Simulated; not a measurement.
## Geometry relaxation of C (part 4 of 5)

Continued. System: C (slab, 7 atoms in the cell). Method: DFT PBE+D3(BJ), scalar-relativistic, plane waves, PAW, spin-polarised; cutoff 420 eV, 12×12×1 k-mesh, Gaussian smearing of 0.05 eV, collinear spins. The structure derives from an entry of the Crystallography Open Database. The input holds or restrains some coordinates. It belongs to a series of runs on one base structure; here: C put at a bridge C-C site.

Geometry of the input (Å; fractional positions):
```
2.4650  0.0000  0.0000
-1.2325  2.1348  0.0000
0.0000  0.0000  25.6987
C  0.6667  0.3333  0.3308
C  0.3333  0.6667  0.3308
C  0.3333  0.6667  0.4611
C  0.0000  0.0000  0.4611
C  0.0000  0.0000  0.5914
C  0.6667  0.3333  0.5914
C  0.8333  0.6667  0.6443
```

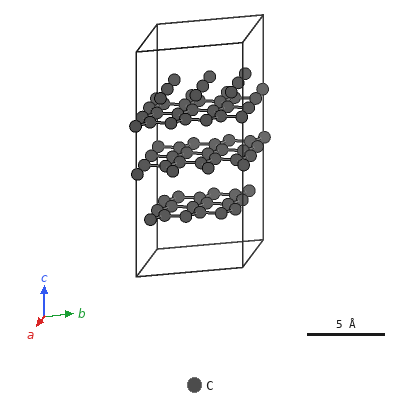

Figure 1. The geometry at step 3 of the log (ball-and-stick view of the 3 × 3 repeat of the cell, with the vacuum cut short, seen slightly off an axis).

Log, continued
```
SCF iter   1: F=—  HF=-1751.976533 eV  |F-HF|=—  |Δ(HF+E_count)|=         —  Δρ=8.52e-3 (↑8.36e-3 ↓8.52e-3)  dr2=1.73e-1  dr2_m=1.51e-2  M=-0.006 μB ∫|m|=0.085 μB  β_m=0.30  ethr=6.14e-4  p=-0.046 e·Å  D=-6.09e-2 V/Å  ΔV_dip=1.57 eV  dr2_dipole=8.63e-3  V_vac-E_F(+/−)=5.85/4.29 eV  ⟨swp⟩=1.1  Hψ=8837  notcnv=0  defer=282
efield: sawtooth ramp at fractional position 0.9675 (handed on by an earlier solve), width 0.0400; the density the first Hamiltonian is built on has a dipole p = -0.046 e·Å; the dipole correction subtracts the counter field D = -6.09e-2 V/Å, which shifts the + side's vacuum level by +1.57 eV against the − side's; the planar-averaged density in the ramp window peaks in size at 3.0e-7 e/Å³
preconditioner: auto → LDOS  [metal: Δε(μ)=0.025 eV  Ē_g=14.528 eV  σ=0.050 eV  W_gap=0.27  n_scr=16 (ndim 8)  ℏωp=16.9 eV  f_vac=0.544  D(μ)=1.54/eV (n_scr^D=10)]
spin=Collinear: LDOS preconditioning applied to the charge; magnetization (m = ρ↑ − ρ↓) channel mixes plain (no charge-response kernel on spin).
SCF iter   2: F=—  HF=-1751.960246 eV  |F-HF|=—  |Δ(HF+E_count)|=   1.63e-2  Δρ=5.72e-3 (↑5.64e-3 ↓5.72e-3)  dr2=5.72e-2  dr2_m=9.22e-3  M=-0.006 μB ∫|m|=0.069 μB  β_m=0.53  ethr=6.14e-4  p=-0.046 e·Å  D=-6.17e-2 V/Å  ΔV_dip=1.58 eV  dr2_dipole=2.42e-3  V_vac-E_F(+/−)=5.86/4.27 eV  ⟨swp⟩=2.3  Hψ=2217  notcnv=0  defer=282
density mixer auto → msr1: a metal under ldos (density of states about μ 0.52 of a free-electron gas's, 16 screened modes)
SCF iter   3: F=—  HF=-1751.965875 eV  |F-HF|=—  |Δ(HF+E_count)|=   5.63e-3  Δρ=1.45e-3 (↑1.45e-3 ↓1.37e-3)  dr2=1.73e-3  dr2_m=1.60e-3  M=-0.004 μB ∫|m|=0.031 μB  β_m=0.62  ethr=2.04e-4  p=-0.047 e·Å  D=-6.25e-2 V/Å  ΔV_dip=1.61 eV  dr2_dipole=2.29e-4  V_vac-E_F(+/−)=5.84/4.24 eV  ⟨swp⟩=2.0  Hψ=3079  notcnv=0  defer=291
SCF iter   4: F=—  HF=-1751.968769 eV  |F-HF|=—  |Δ(HF+E_count)|=   2.89e-3  Δρ=5.26e-4 (↑5.16e-4 ↓5.26e-4)  dr2=5.60e-5  dr2_m=3.24e-4  M=-0.002 μB ∫|m|=0.014 μB  β_m=0.79  ethr=6.16e-6  p=-0.046 e·Å  D=-6.21e-2 V/Å  ΔV_dip=1.60 eV  dr2_dipole=6.73e-6  V_vac-E_F(+/−)=5.84/4.24 eV  ⟨swp⟩=2.2  Hψ=2922  notcnv=0  defer=291
SCF iter   5: F=—  HF=-1751.969361 eV  |F-HF|=—  |Δ(HF+E_count)|=   5.92e-4  Δρ=1.91e-4 (↑1.91e-4 ↓1.77e-4)  dr2=3.20e-5  dr2_m=3.56e-5  M=-0.001 μB ∫|m|=0.005 μB  β_m=0.86  ethr=2.00e-7  p=-0.047 e·Å  D=-6.25e-2 V/Å  ΔV_dip=1.61 eV  dr2_dipole=8.35e-7  V_vac-E_F(+/−)=5.84/4.23 eV  ⟨swp⟩=3.1  Hψ=3714  notcnv=0  defer=294
SCF iter   6: F=—  HF=-1751.969420 eV  |F-HF|=—  |Δ(HF+E_count)|=   5.89e-5  Δρ=8.32e-5 (↑8.32e-5 ↓8.32e-5)  dr2=2.41e-5  dr2_m=2.69e-6  M=-0.001 μB ∫|m|=0.001 μB  β_m=0.76  ethr=1.14e-7  p=-0.046 e·Å  D=-6.22e-2 V/Å  ΔV_dip=1.60 eV  dr2_dipole=2.01e-8  V_vac-E_F(+/−)=5.84/4.24 eV  ⟨swp⟩=2.0  Hψ=2872  notcnv=0  defer=294
SCF iter   7: F=—  HF=-1751.969419 eV  |F-HF|=—  |Δ(HF+E_count)|=   1.08e-6  Δρ=2.96e-5 (↑2.78e-5 ↓2.96e-5)  dr2=2.85e-6  dr2_m=3.78e-7  M=-0.000 μB ∫|m|=0.001 μB  β_m=0.67  ethr=8.59e-8  p=-0.047 e·Å  D=-6.22e-2 V/Å  ΔV_dip=1.60 eV  dr2_dipole=5.32e-8  V_vac-E_F(+/−)=5.84/4.24 eV  ⟨swp⟩=2.0  Hψ=2670  notcnv=0  defer=296
iter 8 did not close the SCF: its close was put off for a magnetic moment that had not settled (scf_convergence_deferred on its scf_iter line)
SCF iter   8: F=-1751.969419 eV  HF=-1751.969419 eV  |F-HF|=2.09e-7  |Δ(HF+E_count)|=   5.43e-8  Δρ=9.21e-6 (↑9.14e-6 ↓9.21e-6)  dr2=3.82e-8  dr2_m=9.61e-8  M=-0.000 μB ∫|m|=0.000 μB  β_m=0.78  ethr=3.57e-10  p=-0.047 e·Å  D=-6.23e-2 V/Å  ΔV_dip=1.60 eV  dr2_dipole=8.09e-9  V_vac-E_F(+/−)=5.84/4.24 eV  ⟨swp⟩=18.0  Hψ=17917  notcnv=0
iter 9 did not close the SCF: its close was put off for a magnetic moment that had not settled (scf_convergence_deferred on its scf_iter line)
SCF iter   9: F=-1751.969419 eV  HF=-1751.969419 eV  |F-HF|=1.03e-8  |Δ(HF+E_count)|=   2.79e-7  Δρ=3.32e-6 (↑3.18e-6 ↓3.32e-6)  dr2=1.54e-8  dr2_m=9.55e-9  M=-0.000 μB ∫|m|=0.000 μB  β_m=0.78  ethr=1.36e-10  p=-0.047 e·Å  D=-6.22e-2 V/Å  ΔV_dip=1.60 eV  dr2_dipole=1.92e-10  V_vac-E_F(+/−)=5.84/4.24 eV  ⟨swp⟩=9.8  Hψ=13550  notcnv=0
iter 10 did not close the SCF: its close was put off for a magnetic moment that had not settled (scf_convergence_deferred on its scf_iter line)
SCF iter  10: F=-1751.969419 eV  HF=-1751.969419 eV  |F-HF|=1.01e-9  |Δ(HF+E_count)|=   1.99e-8  Δρ=1.29e-6 (↑1.29e-6 ↓1.26e-6)  dr2=5.02e-9  dr2_m=1.11e-9  M=-0.000 μB ∫|m|=0.000 μB  β_m=0.72  ethr=5.50e-11  p=-0.047 e·Å  D=-6.22e-2 V/Å  ΔV_dip=1.60 eV  dr2_dipole=9.06e-10  V_vac-E_F(+/−)=5.84/4.24 eV  ⟨swp⟩=8.3  Hψ=12431  notcnv=0
iter 11 did not close the SCF: its close was put off for a magnetic moment that had not settled (scf_convergence_deferred on its scf_iter line)
SCF iter  11: F=-1751.969419 eV  HF=-1751.969419 eV  |F-HF|=1.11e-9  |Δ(HF+E_count)|=   4.49e-9  Δρ=6.75e-7 (↑6.59e-7 ↓6.75e-7)  dr2=1.78e-10  dr2_m=5.15e-10  M=-0.000 μB ∫|m|=0.000 μB  β_m=0.86  ethr=1.79e-11  p=-0.047 e·Å  D=-6.23e-2 V/Å  ΔV_dip=1.60 eV  dr2_dipole=1.61e-11  V_vac-E_F(+/−)=5.84/4.24 eV  ⟨swp⟩=7.5  Hψ=11305  notcnv=0
iter 12 did not close the SCF: its close was put off for a magnetic moment that had not settled (scf_convergence_deferred on its scf_iter line)
SCF iter  12: F=-1751.969419 eV  HF=-1751.969419 eV  |F-HF|=2.04e-10  |Δ(HF+E_count)|=   1.55e-9  Δρ=3.64e-7 (↑3.60e-7 ↓3.64e-7)  dr2=2.16e-11  dr2_m=1.60e-10  M=-0.000 μB ∫|m|=0.000 μB  β_m=0.93  ethr=1.00e-12  p=-0.047 e·Å  D=-6.23e-2 V/Å  ΔV_dip=1.60 eV  dr2_dipole=2.96e-12  V_vac-E_F(+/−)=5.84/4.24 eV  ⟨swp⟩=6.3  Hψ=10526  notcnv=0
iter 13 did not close the SCF: its close was put off for a magnetic moment that had not settled (scf_convergence_deferred on its scf_iter line)
SCF iter  13: F=-1751.969419 eV  HF=-1751.969419 eV  |F-HF|=6.39e-11  |Δ(HF+E_count)|=  4.28e-10  Δρ=2.03e-7 (↑1.80e-7 ↓2.03e-7)  dr2=1.07e-11  dr2_m=4.38e-11  M=-0.000 μB ∫|m|=0.000 μB  β_m=0.97  ethr=1.00e-12  p=-0.047 e·Å  D=-6.23e-2 V/Å  ΔV_dip=1.60 eV  dr2_dipole=8.72e-13  V_vac-E_F(+/−)=5.84/4.24 eV  ⟨swp⟩=5.8  Hψ=10292  notcnv=0
SCF iter  14: F=-1751.969419 eV  HF=-1751.969419 eV  |F-HF|=2.73e-11  |Δ(HF+E_count)|=  1.41e-10  Δρ=1.17e-7 (↑1.17e-7 ↓8.11e-8)  dr2=9.97e-12  dr2_m=9.66e-12  M=-0.000 μB ∫|m|=0.000 μB  ethr=1.00e-12  p=-0.047 e·Å  D=-6.23e-2 V/Å  ΔV_dip=1.60 eV  dr2_dipole=8.74e-16  V_vac-E_F(+/−)=5.84/4.24 eV  ⟨swp⟩=5.9  Hψ=10046  notcnv=0
the starting moments were not kept: the SCF closed with an absolute magnetisation of 1.2e-5 μB, where they sum to 2 μB in size (1 site). That is at most 0.1 of that sum. Measured as dr2_m measures the in/out step, that magnetisation stands 7.3e-11 eV from none, at or under the dr2_threshold of 1.0e-7 eV: it is no larger than a step whose dr2_m would equal this threshold.
SCF 23 converged in 14 iterations: F = -1751.969419 eV  dr2 = 9.97e-12
relax step  23: F+E_penalty+E_count = -1751.96941948 eV  Δ(F+E_penalty+E_count) = -6.611e-4 eV  max|allowed force component| = 3.585e-3 eV/Å  Δτ_max = 0.0952 Å  (14 SCF iters, accepted)
WARN: The output density's exchange-correlation potential varies sharply where the density is thin. Do not read a vacuum level from v_tot or v_xc, or from such a field of the output density. On a cell that repeats whose density bears no net charge and no dipole along the vacuum's axis use v_es (v_loc + v_h of the components); under efield.dipole_correction with no amplitude use v_es + v_field, which holds any external_charges[].barrier, or the levels of the report's work_function block, which leave it out; under a non-zero efield.amplitude the vacuum is tilted and has no level; on a cell that repeats and bears such a dipole with no correction it is tilted too, and efield.dipole_correction with no amplitude gives each side of its ramp a level where efield: is served; in a cell that repeats whose density bears a net charge (total_charge, or a fill off its count) it is curved and has none; of a slab under crystal.periodic whose density bears no net charge use v_es, which has a level on each side, short of where the two are joined; of another it falls or rises all the way out and has none; of a slab beside external_charges read slab_vacuum_level instead, which it has where they leave it neutral. The grid or the basis barely resolves most such structure, and the values can differ between equally converged runs; as a rule a tighter scf.convergence.dr2_threshold does not remove it. Where the density itself ripples (under the LDA too) a higher basis.ecutwfc lessens it. The files hold the spikes' plane waves up to the density's cutoff. Files: v_tot_of_output_density and the like, and their columns of v_z.tsv (output.write_potential); v_xc_of_output_density and the like, and their columns of v_comp_z.tsv (output.write_potential_components). Measured: with its Gaussian average of σ = 0.25 Å subtracted twice, the exchange-correlation potential is over 0.1 eV at 18 of the grid points where the equally averaged density (valence and model cores) is under 1e-3 e/Å³, and 0.205 eV at the most among them, at an averaged density of 1.9e-7 e/Å³. The input density's (outcome.potential() and, of a run that writes arrays, v_tot and v_xc) is over 0.1 eV, so measured, at 16 points of its own thin density, 0.197 eV at the most. See output.write_potential in the manual, Limitations
SCF converged after 14 iterations
Magnetization: -0.0000 μB (14.0000 up, 14.0000 down)
Absolute magnetization: 0.0000 μB (∫|ρ↑−ρ↓|, with the PAW one-centre terms)
Spin contamination: 0.0000 ħ² per cell (⟨S²⟩ above its minimum at these occupations)
Per-site moments (μB) at R_I (Å): [(-1.0484562103541123e-7, 0.5870691369367936), (7.190863933612749e-8, 0.5870691369367936), (-1.356327184407271e-7, 0.5868476708811755), (3.0917158358883766e-8, 0.5868476708811755), (-3.9297581338736905e-6, 0.5934472292554381), (5.131386719236727e-7, 0.5934472292554381), (-1.069893909064323e-6, 0.6648948020396399)]
Free energy (F): -1751.969419 eV
Harris-Foulkes:  -1751.969419 eV  (|F-HF|=2.73e-11)
Internal energy: -1751.967711 eV  (E = F + TS)
E sigma→0 (E₀):  -1751.968565 eV
Entropy (-TS):   -0.001709 eV (-0.244 meV/atom)
Fermi energy:    0.603373 eV
Dipole field:    D = -0.062252 V/Å  (p = -0.046525 e·Å, saw-weighted, corrected)
Work function:   Φ+ = 5.8354 eV   Φ− = 4.2356 eV
Levels:          The Fermi level and band energies are counted from a zero that moves with the ramp; work functions are not
--- Per-component energies (eV) ---
  E_band       = -241.628700
  E_kinetic    = 624.828139
  E_local      = -20630.526030  (includes V_loc(G=0)·N_el)
  E_nonlocal   = 192.802936
  E_hartree    = 10014.950347
  E_xc         = -334.227713
  E_vxc        = -413.698598  (∫ρ·V_xc dr)
  E_paw        = -693.337101  (= ΣΔE_a)
  E_vpaw       = -44.991217  (= ΣTr[D̂ρ^β])
  E_aug_tail   = 0.000045  (compensation charges beyond the density's cutoff)
  E_efield     = 0.001448  (sawtooth field / dipole correction)
  E_vefield    = 0.055369  (∫n·V_field dr)
  E_ewald      = 9074.515463
  E_disp       = -0.975246  (pairwise vdW)
  E_smearing   = -0.001709  (= −TS)
  E_closure    = -0.000000  (closes the sum)
  Σ components = -1751.969419   (vs F -1751.969419, Δ=0.00e0)
--- Forces (eV/Å), atoms counted from 1 ---
  atom   1  C      0.00000000    -0.03873939     0.02066167
  atom   2  C     -0.00000000     0.03435868    -0.01540258
  atom   3  C     -0.00000000     0.00106974    -0.00042154
  atom   4  C     -0.00000000     0.00094565    -0.00016560
  atom   5  C     -0.00000000     0.00141235    -0.00032564
  atom   6  C     -0.00000000     0.00006806    -0.00075922
  atom   7  C     -0.00000000     0.00088468    -0.00358481
  max |Σ_I F_I| component: 2.28e-6 eV/Å
--- Band table (eV; the first three rows and the last of 86) ---
  k-point 0 ↑: bands = ["-21.0805", "-19.1880", "-18.9357", "-13.0679", "-7.7337", "-6.8663", "-6.2869", "-3.6574", "-3.6471", "-2.6725", "-2.6573", "-2.4670", "-2.4657", "0.9148", "4.1520", "4.8695", "4.8792", "5.4480", "6.0514", "6.5731", "7.1172", "7.8477"]
  k-point 1 ↑: bands = ["-20.9117", "-19.0235", "-18.7721", "-12.8989", "-7.5364", "-6.6779", "-6.1123", "-4.3853", "-3.9919", "-3.3247", "-3.1179", "-2.9976", "-2.8062", "1.0001", "4.3615", "4.3904", "4.8224", "5.6715", "6.2714", "6.7749", "7.3361", "7.8272"]
  k-point 2 ↑: bands = ["-20.4073", "-18.5317", "-18.2829", "-12.4014", "-6.9507", "-6.1742", "-6.1031", "-5.5892", "-4.9655", "-4.7953", "-4.7577", "-3.7945", "-3.6009", "1.0403", "3.1907", "4.5593", "5.0352", "6.3370", "6.9017", "7.2304", "7.7018", "7.9951"]
  k-point 42 ↓: bands = ["-16.7082", "-14.8915", "-14.6607", "-11.8594", "-10.1700", "-9.9635", "-9.8249", "-8.7402", "-8.5996", "-8.3912", "-2.8477", "-2.6452", "-2.2201", "-1.8471", "0.2820", "2.0369", "3.0408", "3.5004", "8.1981", "9.9546", "10.6644", "11.3619"]
--- Relaxed structure (23 steps of the walk, 22 accepted, 0 SCFs on fresh bases) ---
  F+E_penalty+E_count = -1751.96941948 eV   max|allowed force component| = 3.585e-3 eV/Å
  atoms:
    - { symbol: C, position: [0.6666666666500001, 0.33333333330000003, 0.3307558715999999] }
    - { symbol: C, position: [0.3333333333499999, 0.6666666667, 0.33081852089999997] }
    - { symbol: C, position: [0.28722678928609624, 0.5744535785721926, 0.46235082205832634] }
    - { symbol: C, position: [-0.04598082926558599, -0.09196165853117208, 0.4624085616216397] }
    - { symbol: C, position: [-0.2921171948148273, -0.5842343896296548, 0.5851526430964511] }
    - { symbol: C, position: [0.3746171425062542, -0.2507657149874915, 0.5934141039769649] }
    - { symbol: C, position: [0.37551068045724567, -0.2489786390855085, 0.6561355995328895] }
--- Löwdin populations: 7 sites ---
  site symbol       q [e]    m [muB]
     0      C      3.9673    -0.0000
     1      C      3.9591     0.0000
     2      C      3.9703    -0.0000
     3      C      3.9782     0.0000
     4      C      3.8926    -0.0000
     5      C      3.9600     0.0000
     6      C      4.0283    -0.0000
  spilling = 0.008720 (of n_electrons = 28.000000)
```

File populations.tsv
```
# site	symbol	l	j	q_up	q_dn
# orbitals = lowdin
# n_electrons = 28.000000
# spilling = 0.008720
0	C	0_2S	-	0.453772	0.453772
0	C	1_2P	-	1.529872	1.529872
1	C	0_2S	-	0.454489	0.454489
1	C	1_2P	-	1.525071	1.525071
2	C	0_2S	-	0.454456	0.454456
2	C	1_2P	-	1.530712	1.530713
3	C	0_2S	-	0.453828	0.453828
3	C	1_2P	-	1.535258	1.535258
4	C	0_2S	-	0.472491	0.472492
4	C	1_2P	-	1.473793	1.473802
5	C	0_2S	-	0.441454	0.441453
5	C	1_2P	-	1.538555	1.538554
6	C	0_2S	-	0.860450	0.860450
6	C	1_2P	-	1.153706	1.153709
```

Trajectory as extended XYZ (Å, eV, eV/Å), 23 frames, from step=1 to step=23
```
7
Lattice="2.4650 0.0000 0.0000 -1.2325 2.1348 0.0000 0.0000 0.0000 25.6987" Properties=species:S:1:pos:R:3:forces:R:3 step=1 energy=-1751.16406
C     1.2325    0.7116    8.5000    0.0000  -0.0004   0.0116
C     0.0000    1.4232    8.5016    0.0000  -0.0002  -0.0171
C     0.0000    1.4232   11.8486    0.0000   0.0083   0.0163
C     0.0000    0.0000   11.8502    0.0000  -0.0024  -0.0029
C     0.0000    0.0000   15.1971    0.0000  -0.0918  -1.8257
C     1.2325    0.7116   15.1987    0.0000   0.0830  -1.8820
C     1.2325    1.4232   16.5587    0.0000   0.0036   3.6995
7
Lattice="2.4650 0.0000 0.0000 -1.2325 2.1348 0.0000 0.0000 0.0000 25.6987" Properties=species:S:1:pos:R:3:forces:R:3 step=2 energy=-1751.33218
C     1.2325    0.7116    8.5000    0.0000  -0.0007   0.0246
C     0.0000    1.4232    8.5016    0.0000   0.0005  -0.0095
C     0.0000    1.4523   11.9162    0.0000  -0.0042  -0.0262
C     0.0000    0.0290   11.9171    0.0000   0.0114  -0.0226
C     0.0000   -0.0203   15.1528    0.0000   0.0858  -1.4596
C     1.2325    0.6973   15.1539    0.0000  -0.0943  -1.5130
C     1.2325    1.4056   16.5664    0.0000   0.0016   3.0063
7
Lattice="2.4650 0.0000 0.0000 -1.2325 2.1348 0.0000 0.0000 0.0000 25.6987" Properties=species:S:1:pos:R:3:forces:R:3 step=3 energy=-1751.69543
C     1.2325    0.7116    8.5000    0.0000   0.0180   0.0168
C     0.0000    1.4232    8.5016    0.0000  -0.0151  -0.0203
C     0.0000    1.4928   11.8526    0.0000   0.0279  -0.0220
C     0.0000    0.0701   11.8528    0.0000  -0.0192   0.0081
C     0.0000   -0.0524   15.1065    0.0000   0.4666  -0.1310
C     1.2325    0.6796   15.1049    0.0000  -0.4733  -0.1277
C     1.2325    1.3797   16.7590    0.0000  -0.0050   0.2761
7
Lattice="2.4650 0.0000 0.0000 -1.2325 2.1348 0.0000 0.0000 0.0000 25.6987" Properties=species:S:1:pos:R:3:forces:R:3 step=4 energy=-1751.69935
C     1.2325    0.7116    8.5000    0.0000   0.0319   0.0151
C     0.0000    1.4232    8.5016    0.0000  -0.0264  -0.0217
C     0.0000    1.5509   11.8447    0.0000  -0.0037   0.0154
C     0.0000    0.1276   11.8468    0.0000   0.0089  -0.0166
C     0.0000   -0.0885   15.1145    0.0000  -0.4422   0.0549
C     1.2325    0.6290   15.1129    0.0000   0.4379   0.0671
C     1.2325    1.3357   16.8034    0.0000  -0.0064  -0.1142
7
Lattice="2.4650 0.0000 0.0000 -1.2325 2.1348 0.0000 0.0000 0.0000 25.6987" Properties=species:S:1:pos:R:3:forces:R:3 step=5 energy=-1751.70220
C     1.2325    0.7116    8.5000    0.0000   0.0397   0.0161
C     0.0000    1.4232    8.5016    0.0000  -0.0327  -0.0214
C     0.0000    1.5852   11.8513    0.0000   0.0019  -0.0012
C     0.0000    0.1620   11.8523    0.0000   0.0003   0.0048
C     0.0000   -0.1300   15.1304    0.0000  -0.0006  -0.0041
C     1.2325    0.5946   15.1293    0.0000  -0.0025   0.0090
C     1.2325    1.2970   16.8086    0.0000  -0.0061  -0.0031
7
Lattice="2.4650 0.0000 0.0000 -1.2325 2.1348 0.0000 0.0000 0.0000 25.6987" Properties=species:S:1:pos:R:3:forces:R:3 step=6 energy=-1751.70256
C     1.2325    0.7116    8.5000    0.0000   0.0442   0.0182
C     0.0000    1.4232    8.5016    0.0000  -0.0367  -0.0199
C     0.0000    1.6051   11.8633    0.0000   0.0006  -0.0008
C     0.0000    0.1818   11.8643    0.0000   0.0001   0.0013
C     0.0000   -0.1659   15.1399    0.0000   0.0340  -0.0130
C     1.2325    0.5593   15.1391    0.0000  -0.0356   0.0019
C     1.2325    1.2607   16.8168    0.0000  -0.0066   0.0122
```

Timing: the PBE+D3(BJ) relaxation behind this (7 atoms in its input) needed 41 min on one thread of Arm Neoverse N1, with a peak memory of 0.55 GiB. The command was `dft run input.yaml --threads 1 --pin off --max-ram 2560MiB --backend cpu --events-out ev --progress --plain --runs-dir out`. The host was shared, and the program was a development build.
